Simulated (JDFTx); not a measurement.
Re: geometry relaxation (part 2 of 2)

Continued. System: Re (P6₃/mmc, 2 atoms in the cell). Method: Kohn-Sham DFT of a periodic cell, PBE with D2, PseudoDojo-SR-PBE-0.5-standard, no spin polarisation (JDFTx 1.7.0 (patched build)); cutoff 979.61 eV, 11×11×6 k-mesh, fermi-dirac of 0.05 eV. The structure derives from an entry of the Crystallography Open Database.

Geometry of the input (Å; fractional positions):
```
2.7608  0.0000  0.0000
-1.3804  2.3909  0.0000
0.0000  0.0000  4.4582
Re 0.6667  0.3333  0.7500
Re 0.3333  0.6667  0.2500
```

What the program printed, continued:
```
-------- Electronic minimization -----------
Will mix electronic density at each iteration.
	FillingsUpdate:  mu: +0.895318773  nElectrons: 30.000000
	FillingsUpdate:  mu: +0.920561506  nElectrons: 30.000000
SCF: Cycle:  0   F: -160.756069927152140   dF: -3.328e-04   |Residual|: 3.419e-03   |deigs|: 7.773e-05
	FillingsUpdate:  mu: +0.920715195  nElectrons: 30.000000
SCF: Cycle:  1   F: -160.756072128543650   dF: -2.201e-06   |Residual|: 1.717e-03   |deigs|: 2.188e-04
	FillingsUpdate:  mu: +0.920833906  nElectrons: 30.000000
SCF: Cycle:  2   F: -160.756072482884207   dF: -3.543e-07   |Residual|: 1.594e-04   |deigs|: 1.525e-04
	FillingsUpdate:  mu: +0.920820181  nElectrons: 30.000000
SCF: Cycle:  3   F: -160.756072518843098   dF: -3.596e-08   |Residual|: 6.071e-05   |deigs|: 2.584e-05
	FillingsUpdate:  mu: +0.920820133  nElectrons: 30.000000
SCF: Cycle:  4   F: -160.756072523788106   dF: -4.945e-09   |Residual|: 2.096e-05   |deigs|: 2.707e-06
	FillingsUpdate:  mu: +0.920819868  nElectrons: 30.000000
SCF: Cycle:  5   F: -160.756072524965958   dF: -1.178e-09   |Residual|: 3.330e-06   |deigs|: 1.762e-06
	FillingsUpdate:  mu: +0.920820257  nElectrons: 30.000000
SCF: Cycle:  6   F: -160.756072525255206   dF: -2.892e-10   |Residual|: 3.026e-06   |deigs|: 1.719e-06
	FillingsUpdate:  mu: +0.920820061  nElectrons: 30.000000
SCF: Cycle:  7   F: -160.756072525340755   dF: -8.555e-11   |Residual|: 1.199e-06   |deigs|: 2.042e-06
SCF: Converged (|Delta E|<1.000000e-09 for 2 iters).

Setting wave functions to eigenvectors of Hamiltonian
# Lattice vectors:
R =
[      5.16371     -2.58186            0  ]
[ -5.88295e-13      4.47191            0  ]
[            0            0      8.33892  ]
unit cell volume = 192.559

# Strain tensor in Cartesian coordinates:
[   -0.0102436 -1.12924e-13            0  ]
[ -1.12762e-13   -0.0102436            0  ]
[            0            0   -0.0101909  ]

# Stress tensor in Cartesian coordinates [Eh/a0^3]:
[ -4.87422e-06            0            0  ]
[            0 -4.87422e-06            0  ]
[            0            0 -6.48621e-06  ]

# Ionic positions in lattice coordinates:
ion Re   0.666666666666667   0.333333333333333   0.750000000000000 1
ion Re   0.333333333333333   0.666666666666667   0.250000000000000 1

# Forces in Cartesian coordinates:
force Re  -0.000000000000000  -0.000000000000000  -0.000000000000000 1
force Re   0.000000000000000   0.000000000000000  -0.000000000000000 1

# Energy components:
   Eewald =     -141.7806646794100800
       EH =       18.4457242218078719
     Eloc =      -70.9289255539636088
      Enl =        7.6555449873223482
     EvdW =       -0.0818516691399707
      Exc =      -34.6905470216618994
 Exc_core =       12.9110106903064548
       KE =       47.7141031271220797
-------------------------------------
     Etot =     -160.7556058976168174
       TS =        0.0004666277239519
-------------------------------------
        F =     -160.7560725253407554

LatticeMinimize: Iter:   2  F: -160.756072525340755  |grad|_K:  3.124e-04  alpha:  1.000e+00  linmin:  9.899e-01

#--- Lowdin population analysis ---
# oxidation-state Re +0.139 +0.139

-------- Electronic minimization -----------
Will mix electronic density at each iteration.
	FillingsUpdate:  mu: +0.920820061  nElectrons: 30.000000
	FillingsUpdate:  mu: +0.920411299  nElectrons: 30.000000
SCF: Cycle:  0   F: -160.756072732314664   dF: -8.206e-08   |Residual|: 5.202e-05   |deigs|: 1.633e-06
	FillingsUpdate:  mu: +0.920408525  nElectrons: 30.000000
SCF: Cycle:  1   F: -160.756072739883763   dF: -7.569e-09   |Residual|: 3.110e-05   |deigs|: 4.545e-06
	FillingsUpdate:  mu: +0.920406833  nElectrons: 30.000000
SCF: Cycle:  2   F: -160.756072740338368   dF: -4.546e-10   |Residual|: 3.358e-06   |deigs|: 2.340e-06
	FillingsUpdate:  mu: +0.920406767  nElectrons: 30.000000
SCF: Cycle:  3   F: -160.756072740413771   dF: -7.540e-11   |Residual|: 1.210e-06   |deigs|: 1.071e-06
SCF: Converged (|Delta E|<1.000000e-09 for 2 iters).

Setting wave functions to eigenvectors of Hamiltonian
# Lattice vectors:
R =
[      5.16431     -2.58216            0  ]
[ -5.81886e-13      4.47242            0  ]
[            0            0      8.34023  ]
unit cell volume = 192.634

# Strain tensor in Cartesian coordinates:
[    -0.010129 -1.11575e-13            0  ]
[ -1.11533e-13    -0.010129            0  ]
[            0            0   -0.0100361  ]

# Stress tensor in Cartesian coordinates [Eh/a0^3]:
[  1.54914e-07            0            0  ]
[            0  1.54914e-07            0  ]
[            0            0   -8.077e-07  ]

# Ionic positions in lattice coordinates:
ion Re   0.666666666666667   0.333333333333333   0.750000000000000 1
ion Re   0.333333333333333   0.666666666666667   0.250000000000000 1

# Forces in Cartesian coordinates:
force Re  -0.000000000000000   0.000000000000000   0.000000000000000 1
force Re   0.000000000000000   0.000000000000000   0.000000000000000 1

# Energy components:
   Eewald =     -141.7623539509304464
       EH =       18.4521066609232776
     Eloc =      -70.9523370102072306
      Enl =        7.6554437252115353
     EvdW =       -0.0818046697586220
      Exc =      -34.6899050945169733
 Exc_core =       12.9110106809065179
       KE =       47.7122341235530953
-------------------------------------
     Etot =     -160.7556055348188409
       TS =        0.0004672055949320
-------------------------------------
        F =     -160.7560727404137708

LatticeMinimize: Iter:   3  F: -160.756072740413771  |grad|_K:  2.763e-05  alpha:  1.000e+00  linmin: -4.776e-01

#--- Lowdin population analysis ---
# oxidation-state Re +0.139 +0.139

-------- Electronic minimization -----------
Will mix electronic density at each iteration.
	FillingsUpdate:  mu: +0.920406767  nElectrons: 30.000000
	FillingsUpdate:  mu: +0.920395802  nElectrons: 30.000000
SCF: Cycle:  0   F: -160.756072742605426   dF: -7.166e-10   |Residual|: 7.420e-06   |deigs|: 8.611e-07
	FillingsUpdate:  mu: +0.920395654  nElectrons: 30.000000
SCF: Cycle:  1   F: -160.756072743025527   dF: -4.201e-10   |Residual|: 4.199e-06   |deigs|: 1.022e-06
SCF: Converged (|Delta E|<1.000000e-09 for 2 iters).

Setting wave functions to eigenvectors of Hamiltonian
# Lattice vectors:
R =
[      5.16429     -2.58214            0  ]
[ -5.82117e-13      4.47241            0  ]
[            0            0      8.34039  ]
unit cell volume = 192.636

# Strain tensor in Cartesian coordinates:
[   -0.0101332 -1.11597e-13            0  ]
[ -1.11577e-13   -0.0101332            0  ]
[            0            0   -0.0100166  ]

# Stress tensor in Cartesian coordinates [Eh/a0^3]:
[   2.1974e-07            0            0  ]
[            0   2.1974e-07            0  ]
[            0            0 -5.05865e-07  ]

# Ionic positions in lattice coordinates:
ion Re   0.666666666666667   0.333333333333333   0.750000000000000 1
ion Re   0.333333333333333   0.666666666666667   0.250000000000000 1

# Forces in Cartesian coordinates:
force Re  -0.000000000000000   0.000000000000000  -0.000000000000000 1
force Re   0.000000000000000  -0.000000000000000   0.000000000000000 1

# Energy components:
   Eewald =     -141.7618304885912153
       EH =       18.4522759912198460
     Eloc =      -70.9529852236291134
      Enl =        7.6554404711549999
     EvdW =       -0.0818032583632319
      Exc =      -34.6898845973974304
 Exc_core =       12.9110106805469336
       KE =       47.7121709537592764
-------------------------------------
     Etot =     -160.7556054712999298
       TS =        0.0004672717255984
-------------------------------------
        F =     -160.7560727430255270

LatticeMinimize: Iter:   4  F: -160.756072743025527  |grad|_K:  1.960e-05  alpha:  1.000e+00  linmin: -9.666e-01
LatticeMinimize: Converged (|Delta F|<1.000000e-06 for 2 iters).

#--- Lowdin population analysis ---
# oxidation-state Re +0.139 +0.139

Dumping 'run.eigStats' ...
	eMin: -2.015075 at state 0 ( [ +0.000000 +0.000000 +0.000000 ] spin 0 )
	HOMO: +0.919330 at state 9 ( [ +0.000000 +0.181818 +0.166667 ] spin 0 )
	mu  : +0.920396
	LUMO: +0.922369 at state 54 ( [ +0.181818 +0.363636 +0.333333 ] spin 0 )
	eMax: +1.519515 at state 14 ( [ +0.000000 +0.272727 +0.333333 ] spin 0 )
	HOMO-LUMO gap: +0.003039
	Optical gap  : +0.008198 at state 4 ( [ +0.000000 +0.090909 +0.000000 ] spin 0 )
Done!
```

Trajectory as extended XYZ (Å, eV, eV/Å), 5 frames, from step=0 to step=4:
```
2
Lattice="2.7608 0.0000 0.0000 -1.3804 2.3909 0.0000 0.0000 0.0000 4.4582" Properties=species:S:1:pos:R:3:forces:R:3 step=0 energy=-4374.36356
Re    1.3804    0.7970    3.3437    0.0000   0.0000   0.0000
Re    0.0000    1.5939    1.1146    0.0000   0.0000   0.0000
2
Lattice="2.7546 -0.0000 0.0000 -1.3773 2.3856 0.0000 0.0000 0.0000 4.4482" Properties=species:S:1:pos:R:3:forces:R:3 step=1 energy=-4374.37604
Re    1.3773    0.7952    3.3362    0.0000   0.0000   0.0000
Re    0.0000    1.5904    1.1121    0.0000   0.0000   0.0000
2
Lattice="2.7325 -0.0000 0.0000 -1.3663 2.3664 0.0000 0.0000 0.0000 4.4128" Properties=species:S:1:pos:R:3:forces:R:3 step=2 energy=-4374.39558
Re    1.3663    0.7888    3.3096    0.0000   0.0000   0.0000
Re    0.0000    1.5776    1.1032    0.0000   0.0000   0.0000
2
Lattice="2.7328 -0.0000 0.0000 -1.3664 2.3667 0.0000 0.0000 0.0000 4.4135" Properties=species:S:1:pos:R:3:forces:R:3 step=3 energy=-4374.39559
Re    1.3664    0.7889    3.3101    0.0000   0.0000   0.0000
Re    0.0000    1.5778    1.1034    0.0000   0.0000   0.0000
2
Lattice="2.7328 -0.0000 0.0000 -1.3664 2.3667 0.0000 0.0000 0.0000 4.4135" Properties=species:S:1:pos:R:3:forces:R:3 step=4 energy=-4374.39559
Re    1.3664    0.7889    3.3102    0.0000   0.0000   0.0000
Re    0.0000    1.5778    1.1034    0.0000   0.0000   0.0000
```

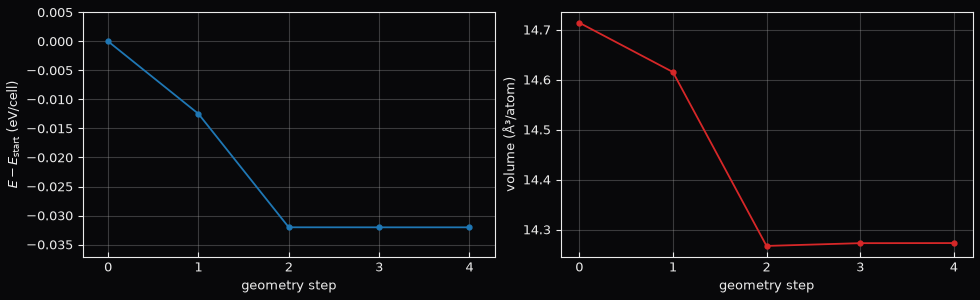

*Progress of the relaxation, step by step (steps are counted from 0).*

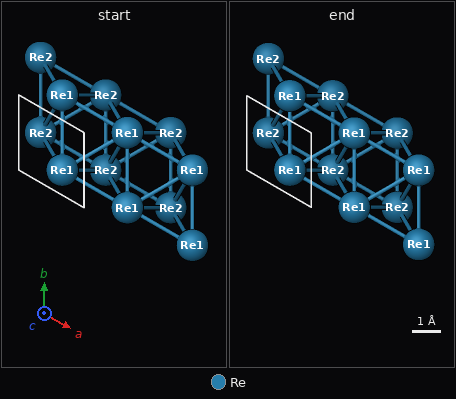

*Before (left) and after (right) the relaxation, at one scale (ball-and-stick view of the cell of the calculation, repeated 3 × 2 × 1, along the c axis).*

After 4 geometry steps the energy has fallen by 32.0 meV per cell of the calculation. All forces vanish by symmetry, so only the cell relaxes. The atoms keep their places relative to the cell (all moves are under 0.005 Å). Cell: a = b 2.761 → 2.733 Å (−1.0 %), c 4.458 → 4.414 Å (−1.0 %). Volume −3.0 %. Among the contacts that change: Re1–Re1 2.761 → 2.733 Å, Re1–Re2 2.740 → 2.713 Å. The space group stays P6_3/mmc (No. 194). (Atoms are counted from 1 in the order of the input.)

Launch command: `jdftx -c 1 -i Re.in -o Re.out`.
